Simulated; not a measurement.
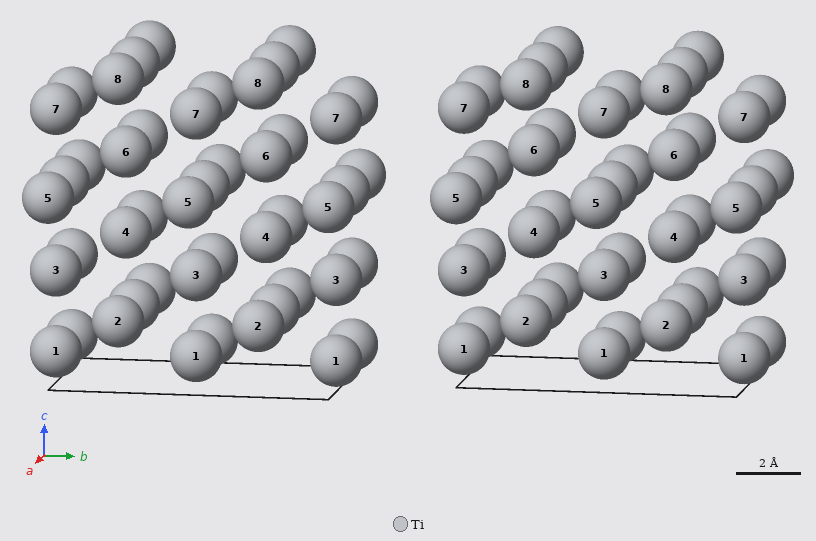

Two geometries of a slab of composition Ti (cut from the P6/mmm phase), drawn at one scale. One is the start of a relaxation, the other its converged end. Style: spheres-only. Shown: the 2 × 2 repeat of the cell, outlined in the plane, without the vacuum, slightly off an axis.

The calculation used an electronic-structure code, DFT PBEsol, scalar-relativistic, plane waves, PAW. Set-up: plane-wave cutoff 420 eV; k-point mesh 12 × 8 × 1; occupations gaussian; smearing width 0.1 eV; no spin polarisation; dipole correction; atoms relaxed in a fixed cell; force threshold 0.02 eV/Å; at most 60 steps.

Question: Which geometry has the lower energy?

Answer: The right one is the relaxed one. Case: (1 0 0) slab, atoms relaxed. The slab is the (1 0 0) face of Ti. The atom that moves furthest relative to the structure's centre is Ti8 (0.18 Å along the normal (−c)). The lattice vectors keep their values. Some distances before and after: Ti6–Ti8 2.959 → 2.763 Å, Ti7–Ti8 2.959 → 2.869 Å, Ti1–Ti3 2.607 → 2.532 Å, Ti5–Ti7 2.959 → 3.006 Å. The energy falls by 0.119 eV per cell of the calculation in 3 geometry steps. Largest force component: 0.84 eV/Å at the start, 0.0083 eV/Å at the end. Cost: 3.5 min on 1 thread of Arm Neoverse V2 (shared host), peak memory 0.71 GiB.
